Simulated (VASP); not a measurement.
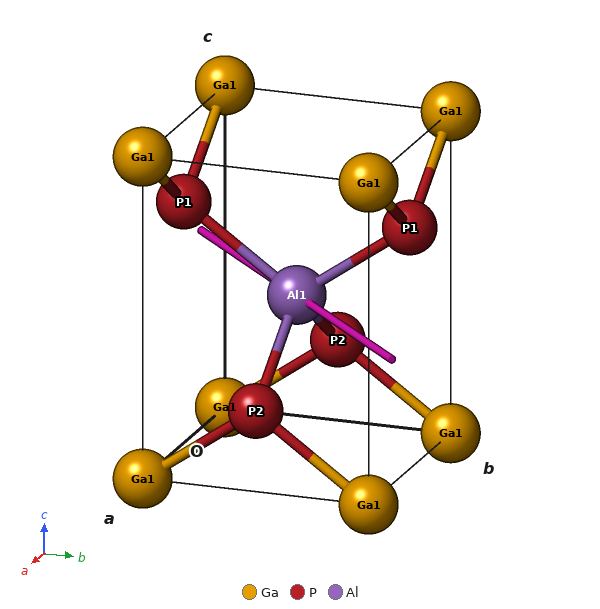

For AlGaP₂, a cell listed in the Materials Project, as set up for an electronic-structure calculation: the coloured rod is the axis of a symmetry operation of the crystal. All values are computed from the atomic coordinates in the standard setting (tolerance 0.002 Å).

a = 3.865 Å, b = 3.865 Å, c = 5.456 Å, α = 90.00°, β = 90.00°, γ = 90.00°.

```json
{"atom": "Ga1", "x": "0.0000", "y": "0.0000", "z": "0.0000"}
{"atom": "P1", "x": "0.5000", "y": "0.0000", "z": "0.7496"}
{"atom": "P2", "x": "0.0000", "y": "0.5000", "z": "0.2504"}
{"atom": "Al1", "x": "0.5000", "y": "0.5000", "z": "0.5000"}
```

Take the operation x, y, z → y, x, −z+1.

> What kind of operation is it, and where does it lie?

It is a 2-fold rotation, about the line along [1 1 0] through (1/2, 1/2, 1/2).

> Onto which atom does it carry each atom (up to whole multiples of a, b and c)?

Ga1 → Ga1, P1 → P2, P2 → P1, Al1 → Al1.

> What is the crystal's space group?

No. 115, P-4m2.

The PBE single point behind this (4 atoms in its input) needed 21 s on one MPI rank of AMD EPYC 9R45 (Zen 5). Launch command: `mpirun -np 1 vasp_std > vasp.out`. The host was shared with other jobs, which can slow a run.
